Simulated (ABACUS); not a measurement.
**BaO: band-structure run**

The run: band-structure run of BaO (Fm-3m, 2 atoms in the cell). Method and program: Kohn-Sham DFT of a periodic cell, AM05, PseudoDojo NC SR 0.4.1 PBEsol standard, no spin polarisation (ABACUS 3.10.1).

The structure derives from an entry of the Crystallography Open Database. It belongs to a series of runs on one base structure; here: bands on the converged density.

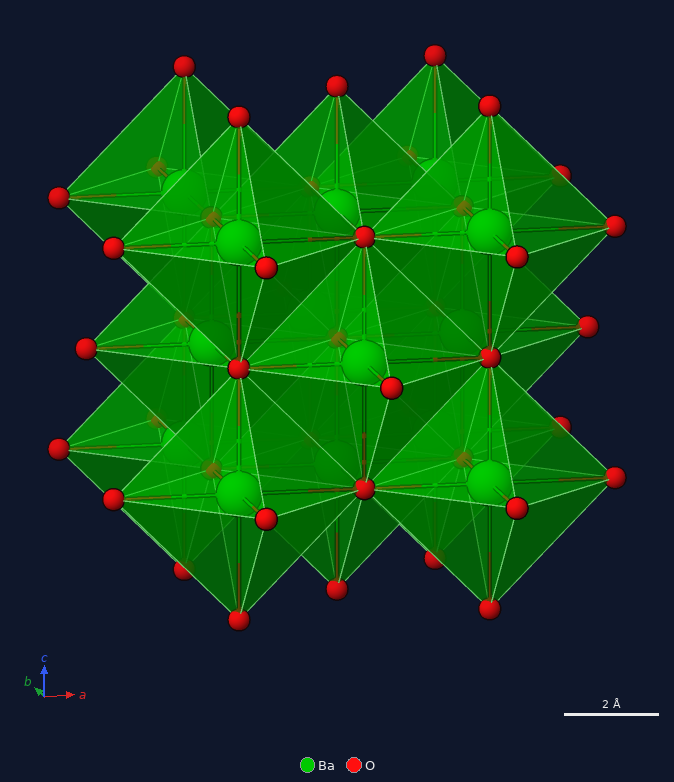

Fig. 1: The input geometry (polyhedral view of the cell 4 times as large as that of the calculation, set on its symmetry axes, seen slightly off an axis; polyhedra are completed across the faces of the cell).

### The input
```
INPUT_PARAMETERS
suffix              BaO
calculation         nscf
basis_type          pw
pseudo_dir          ./
symmetry            -1
dft_functional      GGA_X_AM05+GGA_C_AM05
ecutwfc             84.0
pseudo_rcut         10
nspin               1
nbands              18
ks_solver           dav
smearing_method     fd
smearing_sigma      0.00367493
scf_thr             1e-08
scf_nmax            100
mixing_type         broyden
mixing_beta         0.7
init_chg            file
pw_diag_thr         1e-07
out_band            1
kpar                4
```

### File STRU
```
ATOMIC_SPECIES
Ba 137.3270 Ba.upf
O 15.9990 O.upf

LATTICE_CONSTANT
1.8897261246

LATTICE_VECTORS
0.0000000000 2.7500000000 2.7500000000
2.7500000000 0.0000000000 2.7500000000
2.7500000000 2.7500000000 0.0000000000

ATOMIC_POSITIONS
Cartesian

Ba
0.0
1
0.0000000000 0.0000000000 0.0000000000 1 1 1

O
0.0
1
2.7500000000 2.7500000000 2.7500000000 1 1 1
```

### File KPT
```
K_POINTS
12
Line
0.00000000 0.00000000 0.00000000 10 // G
0.50000000 0.00000000 0.50000000 10 // X
0.50000000 0.25000000 0.75000000 10 // W
0.37500000 0.37500000 0.75000000 10 // K
0.00000000 0.00000000 0.00000000 10 // G
0.50000000 0.50000000 0.50000000 10 // L
0.62500000 0.25000000 0.62500000 10 // U
0.50000000 0.25000000 0.75000000 10 // W
0.50000000 0.50000000 0.50000000 10 // L
0.37500000 0.37500000 0.75000000 1 // K
0.62500000 0.25000000 0.62500000 10 // U
0.50000000 0.00000000 0.50000000 1 // X
```

Launched with:
```bash
OMP_NUM_THREADS=1 mpirun -np 4 abacus > log
```

### Log
```
ABACUS v3.10.1

               Atomic-orbital Based Ab-initio Computation at UStc

 ------------------------------------------------------------------------------------

 READING GENERAL INFORMATION
                           global_out_dir = OUT.BaO/
                           global_in_card = INPUT
                               pseudo_dir = ./
                              orbital_dir =
                                    DSIZE = 4
                                    GSIZE = 1

 READING UNITCELL INFORMATION
                                    ntype = 2
                  lattice constant (Bohr) = 1.88973
              lattice constant (Angstrom) = 1

 READING ATOM TYPE 1
                               atom label = Ba
                      L=0, number of zeta = 1
                      L=1, number of zeta = 1
                      L=2, number of zeta = 1
             number of atom for this type = 1

 READING ATOM TYPE 2
                               atom label = O
                      L=0, number of zeta = 1
                      L=1, number of zeta = 1
                      L=2, number of zeta = 1
             number of atom for this type = 1

                        TOTAL ATOM NUMBER = 2
CARTESIAN COORDINATES ( UNIT =       1.889726124600 Bohr ).
    atom                   x                   y                   z     mag                  vx                  vy                  vz
tauc_Ba1            0.0000000000        0.0000000000        0.0000000000  0.0000        0.0000000000        0.0000000000        0.0000000000
tauc_O1            2.7500000000        2.7500000000        2.7500000000  0.0000        0.0000000000        0.0000000000        0.0000000000

                          Volume (Bohr^3) = 280.689
                             Volume (A^3) = 41.5937

 Lattice vectors: (Cartesian coordinate: in unit of a_0)
                   +0               +2.75               +2.75
                +2.75                  +0               +2.75
                +2.75               +2.75                  +0
 Reciprocal vectors: (Cartesian coordinate: in unit of 2 pi/a_0)
            -0.181818           +0.181818           +0.181818
            +0.181818           -0.181818           +0.181818
            +0.181818           +0.181818           -0.181818
 The esolver type has been set to : ksdft_pw

                PAO radial cut off (Bohr) = 10

 Read in pseudopotential file is Ba.upf
                     pseudopotential type = NC
          exchange-correlation functional = PBESOL
                 nonlocal core correction = 1
                        valence electrons = 10
                                     lmax = 2
                           number of zeta = 3
                     number of projectors = 6
                           L of projector = 0
                           L of projector = 0
                           L of projector = 1
                           L of projector = 1
                           L of projector = 2
                           L of projector = 2
 XC functional updated to : GGA_X_AM05+GGA_C_AM05
          exchange-correlation functional = GGA_X_AM05+GGA_C_AM05
                PAO radial cut off (Bohr) = 10

 Read in pseudopotential file is O.upf
                     pseudopotential type = NC
          exchange-correlation functional = PBESOL
                 nonlocal core correction = 1
                        valence electrons = 6
                                     lmax = 2
                           number of zeta = 2
                     number of projectors = 5
                           L of projector = 0
                           L of projector = 0
                           L of projector = 1
                           L of projector = 1
                           L of projector = 2
 XC functional updated to : GGA_X_AM05+GGA_C_AM05
          exchange-correlation functional = GGA_X_AM05+GGA_C_AM05
     initial pseudo atomic orbital number = 9

 SETUP THE ELECTRONS NUMBER
            electron number of element Ba = 10
      total electron number of element Ba = 10
             electron number of element O = 6
       total electron number of element O = 6
            AUTOSET number of electrons:  = 16
                           occupied bands = 8
                                   NBANDS = 18
                                   NLOCAL = 18

%%%%%%%%%%%%%%%%%%%%%%%%%%%%%%%%%%%%%%%%%%%%%%%%%%%%%%%%%%%%%%%%%%%%%%%%%%%%%%%%%%%%%%%%%%%%%%%%%%%%%%%%%%
 Warning: the number of valence electrons in pseudopotential > 2 for Ba: [Xe] 6s2
 Pseudopotentials with additional electrons can yield (more) accurate outcomes, but may be less efficient.
 If you're confident that your chosen pseudopotential is appropriate, you can safely ignore this warning.
%%%%%%%%%%%%%%%%%%%%%%%%%%%%%%%%%%%%%%%%%%%%%%%%%%%%%%%%%%%%%%%%%%%%%%%%%%%%%%%%%%%%%%%%%%%%%%%%%%%%%%%%%%

 SETUP THE PLANE WAVE BASIS
 energy cutoff for charge/potential (unit:Ry) = 336
            fft grid for charge/potential = [ 45, 45, 45 ]
                        fft grid division = [ 1, 1, 1 ]
        big fft grid for charge/potential = [ 45, 45, 45 ]
                                     nbxx = 91125
                                     nrxx = 91125

 SETUP PLANE WAVES FOR CHARGE/POTENTIAL
                    number of plane waves = 29123
                         number of sticks = 1261

 PARALLEL PW FOR CHARGE/POTENTIAL
     PROC   COLUMNS(POT)             PW
        1           1261          29123
 --------------- sum -------------------
        1           1261          29123
                            number of |g| = 309
                                  max |g| = 30.281
                                  min |g| = 0

----------- Double Check Mixing Parameters Begin ------------
mixing_type: broyden
mixing_beta: 0.7
mixing_gg0: 1
mixing_gg0_min: 0.1
mixing_ndim: 8
----------- Double Check Mixing Parameters End ------------

 SETUP K-POINTS
                                    nspin = 1
                                   nkstot = 102
K-POINTS DIRECT COORDINATES
 KPOINTS    DIRECT_X    DIRECT_Y    DIRECT_Z  WEIGHT
       1  0.00000000  0.00000000  0.00000000  1.0000
       2  0.05000000  0.00000000  0.05000000  1.0000
       3  0.10000000  0.00000000  0.10000000  1.0000
       4  0.15000000  0.00000000  0.15000000  1.0000
       5  0.20000000  0.00000000  0.20000000  1.0000
       6  0.25000000  0.00000000  0.25000000  1.0000
       7  0.30000000  0.00000000  0.30000000  1.0000
       8  0.35000000  0.00000000  0.35000000  1.0000
       9  0.40000000  0.00000000  0.40000000  1.0000
      10  0.45000000  0.00000000  0.45000000  1.0000
      11  0.50000000  0.00000000  0.50000000  1.0000
      12  0.50000000  0.02500000  0.52500000  1.0000
      13  0.50000000  0.05000000  0.55000000  1.0000
      14  0.50000000  0.07500000  0.57500000  1.0000
      15  0.50000000  0.10000000  0.60000000  1.0000
      16  0.50000000  0.12500000  0.62500000  1.0000
      17  0.50000000  0.15000000  0.65000000  1.0000
      18  0.50000000  0.17500000  0.67500000  1.0000
      19  0.50000000  0.20000000  0.70000000  1.0000
      20  0.50000000  0.22500000  0.72500000  1.0000
      21  0.50000000  0.25000000  0.75000000  1.0000
      22  0.48750000  0.26250000  0.75000000  1.0000
      23  0.47500000  0.27500000  0.75000000  1.0000
      24  0.46250000  0.28750000  0.75000000  1.0000
      25  0.45000000  0.30000000  0.75000000  1.0000
      26  0.43750000  0.31250000  0.75000000  1.0000
      27  0.42500000  0.32500000  0.75000000  1.0000
      28  0.41250000  0.33750000  0.75000000  1.0000
      29  0.40000000  0.35000000  0.75000000  1.0000
      30  0.38750000  0.36250000  0.75000000  1.0000
[... 72 further k points ...]

           k-point number in this process = 26
       minimum distributed K point number = 25

[... K-POINTS CARTESIAN COORDINATES: 26 rows ...]

[... K-POINTS DIRECT COORDINATES: 26 rows ...]

 SETUP PLANE WAVES FOR WAVE FUNCTIONS
     energy cutoff for wavefunc (unit:Ry) = 84
              fft grid for wave functions = [ 45, 45, 45 ]
                    number of plane waves = 4573
                         number of sticks = 361

 PARALLEL PW FOR WAVE FUNCTIONS
     PROC   COLUMNS(POT)             PW
        1            361           4573
 --------------- sum -------------------
        1            361           4573

 SETUP NONLOCAL PSEUDOPOTENTIALS IN PLANE WAVE BASIS
 Ba non-local projectors:
 projector 1 L=0
 projector 2 L=0
 projector 3 L=1
 projector 4 L=1
 projector 5 L=2
 projector 6 L=2
 O non-local projectors:
 projector 1 L=0
 projector 2 L=0
 projector 3 L=1
 projector 4 L=1
 projector 5 L=2
      TOTAL NUMBER OF NONLOCAL PROJECTORS = 31

 Init Non-Local PseudoPotential table :
 Init Non-Local-Pseudopotential done.

                                     npwx = 3695

 Make real space PAO into reciprocal space.
       max mesh points in Pseudopotential = 1001
     dq(describe PAO in reciprocal space) = 0.01
                                    max q = 1104

 number of pseudo atomic orbitals for Ba is 3
WARNING: norm of atomic wavefunction # 3 of atomic type Ba is 0.996178, renormalized

 number of pseudo atomic orbitals for O is 2

 -------------------------------------------
 NONSELF-CONSISTENT
 -------------------------------------------
                                 init_chg = file
 try to read charge from file
 Read in the charge density: OUT.BaO//BaO-CHARGE-DENSITY.restart

 PW ALGORITHM --------------- ION=   1  ELEC=   1--------------------------------
 k(1/102) Iter steps (avg)=11 threshold=1e-07
 k(2/102) Iter steps (avg)=12 threshold=1e-07
 k(3/102) Iter steps (avg)=13 threshold=1e-07
 k(4/102) Iter steps (avg)=14 threshold=1e-07
 k(5/102) Iter steps (avg)=15 threshold=1e-07
 k(6/102) Iter steps (avg)=15 threshold=1e-07
 k(7/102) Iter steps (avg)=14 threshold=1e-07
 k(8/102) Iter steps (avg)=16 threshold=1e-07
 k(9/102) Iter steps (avg)=16 threshold=1e-07
 k(10/102) Iter steps (avg)=15 threshold=1e-07
 k(11/102) Iter steps (avg)=14 threshold=1e-07
 k(12/102) Iter steps (avg)=14 threshold=1e-07
 k(13/102) Iter steps (avg)=13 threshold=1e-07
 k(14/102) Iter steps (avg)=14 threshold=1e-07
 k(15/102) Iter steps (avg)=14 threshold=1e-07
 k(16/102) Iter steps (avg)=14 threshold=1e-07
 k(17/102) Iter steps (avg)=14 threshold=1e-07
 k(18/102) Iter steps (avg)=14 threshold=1e-07
 k(19/102) Iter steps (avg)=16 threshold=1e-07
 k(20/102) Iter steps (avg)=16 threshold=1e-07
 k(21/102) Iter steps (avg)=16 threshold=1e-07
 k(22/102) Iter steps (avg)=18 threshold=1e-07
 k(23/102) Iter steps (avg)=17 threshold=1e-07
 k(24/102) Iter steps (avg)=16 threshold=1e-07
 k(25/102) Iter steps (avg)=17 threshold=1e-07
 k(26/102) Iter steps (avg)=17 threshold=1e-07
[... levels at 26 k points of this process ...]

 Density error is 0.00000000000
                          Error Threshold = 1.00000000000e-07
----------------------------------------------------------
     Energy           Rydberg                 eV
----------------------------------------------------------
 E_KohnSham     -89.2295245385       -1214.0299635543
 E_KS(sigma->0) -89.2295245384       -1214.0299635536
 E_Harris       -89.2295245385       -1214.0299635543
 E_band         -0.7165278364        -9.7488613505
 E_one_elec     -9.3037879853        -126.5845295835
 E_Hartree      14.1995222779        193.1944118574
 E_xc           -21.5501256660       -293.2045016730
 E_Ewald        -72.5751331651       -987.4353441538
 E_entropy(-TS) -0.0000000001        -0.0000000014
 E_descf        0.0000000000         0.0000000000
 E_exx          0.0000000000         0.0000000000
 E_Fermi        0.7258490711         9.8756832551
----------------------------------------------------------

 charge density convergence is achieved
 final etot is -1214.0299636 eV
 EFERMI = 9.8756832551 eV

 STATE ENERGY(eV) AND OCCUPATIONS    NSPIN == 1
 1/26 kpoint (Cartesian) = 0.0000 0.0000 0.0000 (3695 pws)
       1       -16.9945      0.0196078
       2       -6.04183      0.0196078
       3       -1.43680      0.0196078
       4       -1.43680      0.0196078
       5       -1.43680      0.0196078
       6        8.45380      0.0196078
       7        8.45380      0.0196078
       8        8.45380      0.0196078
       9        12.5091    2.62306e-25
      10        13.5815    1.27197e-34
      11        13.5815    1.27197e-34
      12        13.5815    1.27196e-34
      13        15.8887    1.15801e-54
      14        15.8887    1.15801e-54
      15        18.3616    3.84299e-76
      16        26.9711        0.00000
      17        26.9711        0.00000
      18        26.9711        0.00000

 2/26 kpoint (Cartesian) = 0.0000 0.018182 0.0000 (3687 pws)
       1       -16.9858      0.0196078
       2       -6.06770      0.0196078
       3       -1.45315      0.0196078
       4       -1.45315      0.0196078
       5       -1.42164      0.0196078
       6        8.29917      0.0196078
       7        8.44913      0.0196078
       8        8.44913      0.0196078
       9        12.6544    1.43543e-26
      10        13.4468    1.88159e-33
      11        13.6884    1.49825e-35
      12        13.6884    1.49824e-35
      13        15.9236    5.76950e-55
      14        16.0361    6.07334e-56
      15        18.5863    4.29758e-78
      16        26.8794        0.00000
      17        26.9599        0.00000
      18        26.9599        0.00000

 3/26 kpoint (Cartesian) = 0.0000 0.036364 0.0000 (3667 pws)
       1       -16.9606      0.0196078
       2       -6.13629      0.0196078
       3       -1.50024      0.0196078
       4       -1.50024      0.0196078
       5       -1.39533      0.0196078
       6        7.95079      0.0196078
       7        8.43988      0.0196078
       8        8.43988      0.0196078
       9        12.9955    1.56204e-29
      10        13.1061    1.71059e-30
      11        13.9992    2.99224e-38
      12        13.9992    2.99224e-38
      13        16.0271    7.28177e-56
      14        16.4450    1.70635e-59
      15        19.1964    2.15595e-83
      16        26.6589        0.00000
      17        26.9138        0.00000
      18        26.9138        0.00000

 4/26 kpoint (Cartesian) = 0.0000 0.054545 0.0000 (3643 pws)
       1       -16.9213      0.0196078
       2       -6.22524      0.0196078
       3       -1.57265      0.0196078
       4       -1.57265      0.0196078
       5       -1.40573      0.0196078
       6        7.61234      0.0196078
       7        8.43670      0.0196078
       8        8.43670      0.0196078
       9        12.6730    9.88258e-27
      10        13.3965    5.13590e-33
      11        14.4874    1.71845e-42
      12        14.4874    1.71845e-42
      13        16.1960    2.48397e-57
      14        17.0030    2.42903e-64
      15        20.0774        0.00000
      16        26.4495        0.00000
      17        26.7820        0.00000
      18        26.7820        0.00000

 5/26 kpoint (Cartesian) = 0.0000 0.072727 0.0000 (3643 pws)
       1       -16.8717      0.0196078
       2       -6.30879      0.0196078
       3       -1.66227      0.0196078
       4       -1.66227      0.0196078
       5       -1.50402      0.0196078
       6        7.42802      0.0196078
       7        8.44904      0.0196078
       8        8.44904      0.0196078
       9        12.2289    7.12940e-23
      10        13.8025    1.52895e-36
      11        15.1173    5.80882e-48
      12        15.1173    5.80882e-48
      13        16.4242    2.58729e-59
      14        17.5316    6.21721e-69
      15        21.1458        0.00000
      16        26.4179        0.00000
      17        26.4464        0.00000
      18        26.4464        0.00000

 6/26 kpoint (Cartesian) = 0.0000 0.090909 0.0000 (3615 pws)
       1       -16.8167      0.0196078
       2       -6.36574      0.0196078
       3       -1.75960      0.0196078
       4       -1.75960      0.0196078
       5       -1.71499      0.0196078
       6        7.45901      0.0196078
       7        8.48051      0.0196078
       8        8.48051      0.0196078
       9        11.8183    2.62381e-19
      10        14.2009    5.29563e-40
      11        15.8478    2.62806e-54
      12        15.8478    2.62805e-54
      13        16.7015    1.00872e-61
      14        17.8678    7.47158e-72
      15        22.3537        0.00000
      16        25.8260        0.00000
      17        25.8260        0.00000
      18        26.5967        0.00000

[... levels at 20 further k points ...]

 --------------------------------------------
 !FINAL_ETOT_IS -1214.029963554287 eV
 --------------------------------------------

 Output bands in file: OUT.BaO/BANDS_1.dat
```

### Summary

| quantity | value |
| --- | --- |
| outcome | converged |
| space group (tolerance 0.01 Å) | Fm-3m (225) |
| electrons treated | 16 |
| Fermi energy of the self-consistent step | 9.864 eV |
| gap on the band path | 1.91 eV |
| hardware | 4 threads of Intel Xeon (Sapphire Rapids), 16 GiB of memory available, shared host |
| wall time | 10 s (CPU time 42 s) |
| peak memory | 0.44 GiB |
